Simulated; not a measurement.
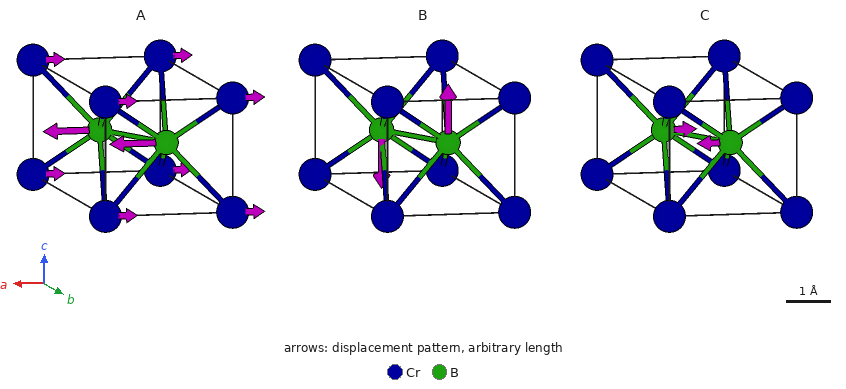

Modes of solid CrB₂ at 1.02 times its rest volume, space group P6/mmm (No. 191), at the zone centre (one member of each degenerate set). The purple arrows give the relative displacements of the atoms. The picture is a ball-and-stick view of the cell of the calculation, seen from a free direction.

Theory: DFT LDA, scalar-relativistic, plane waves, PAW.

The frequencies depend somewhat on the k-mesh and the smearing.

### Which are infrared-active and which Raman-active?

A is E₁u, infrared-active by symmetry (424 cm⁻¹). B is B₁g, silent by symmetry (neither infrared- nor Raman-active) (546 cm⁻¹). C is E₂g, Raman-active by symmetry (926 cm⁻¹). The crystal has a centre of inversion, so no mode is both. In a metal the free carriers screen the infrared response.

Limits of the set-up: an element that often carries a moment was run without spin polarisation.

Timing: the LDA phonon run behind this took 73 s on one thread of Arm Neoverse V2, with a peak memory of 1.1 GiB. The host was shared with other jobs. The program was a development build.
